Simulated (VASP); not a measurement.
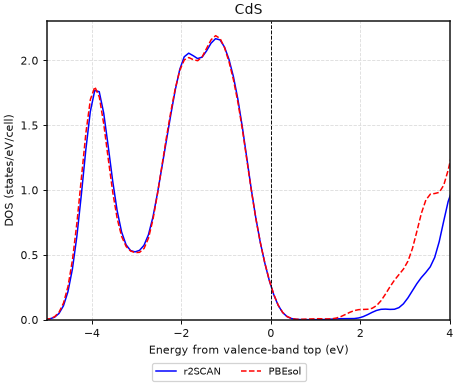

Total densities of states of zincblende CdS, space group F-43m, 2 atoms in the primitive cell (cubic a = 5.836 Å), by two methods on the same cell. The DOS curves are built from the levels of the k mesh with Gaussians 0.55 eV wide, which also blur the band edges; ripples of that width can come from the mesh. Each is counted from its own valence-band top.

### How do the methods compare?

r2SCAN gives a gap of 1.59 eV and PBEsol gives a gap of 1.01 eV.

Settings. r2SCAN: VASP PAW PBE potentials, release 64 (Cd, S), no spin polarisation, no spin-orbit coupling, 8×8×8 k mesh, 520 eV cutoff, Gaussian smearing of 0.02 eV (VASP 6.6.1). PBEsol: VASP PAW PBE potentials, release 64 (Cd, S), no spin polarisation, no spin-orbit coupling, 8×8×8 k mesh, 520 eV cutoff, Gaussian smearing of 0.02 eV (VASP).

Gaps are the smallest over all k points computed. The PAW data sets were made with another functional. LDA, GGA and most meta-GGA functionals understate gaps. The usual form of CdS is wurtzite, though both occur. The cell was derived from a database entry in an earlier step, so it needn't be the measured one.

Wall times with 2 atoms in the input: PBEsol band structure, 25 s; r2SCAN band structure, 87 s. They ran on one MPI rank of Intel Xeon 6975P-C (Granite Rapids). Launch command: `mpirun -np 1 vasp_std > vasp.out`. The times give a sense of scale, and aren't a controlled comparison. The hosts were shared, so the times are rough.
